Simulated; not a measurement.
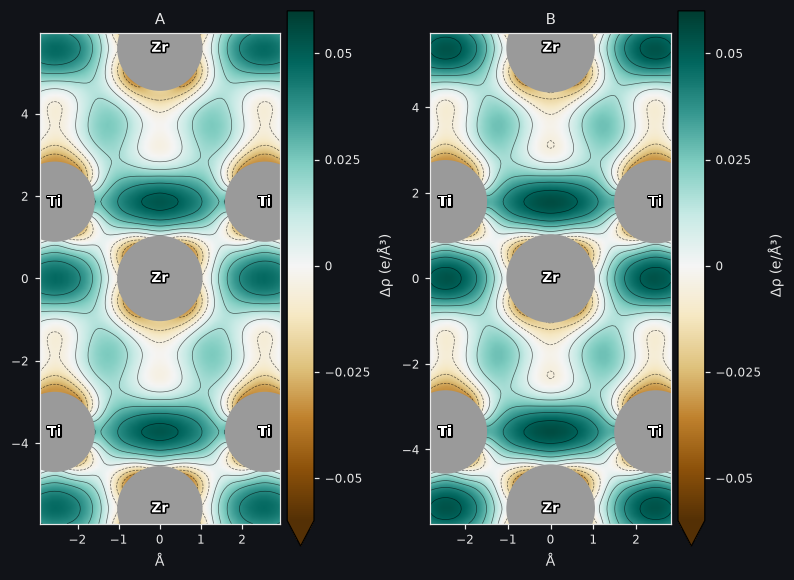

ZrTi: deformation density on the (110) plane of the conventional cell at two volumes, with the same fractional coordinates and one colour scale. Grey discs cover the cores.

Space group P-6m2. The cell comes from a database of computed structures, not from a measurement.

The calculation used DFT PBEsol, scalar-relativistic, plane waves, PAW.

Which panel is the larger cell, by how much, and what changes?

Answer. A is the larger cell: A has 112 % of the volume of B.
- From B to A, Ti–Zr goes from 3.05 to 3.16 Å, and Δρ at its midpoint stays at about zero.
- The pressure is −4 GPa in B and −13 GPa in A.
- The rearranged charge is 0.19 e an atom in B and 0.20 e in A.

Run times: 24 s (base cell) and 25 s (scaled cell), on 1 thread of Arm Neoverse N1 (shared host).
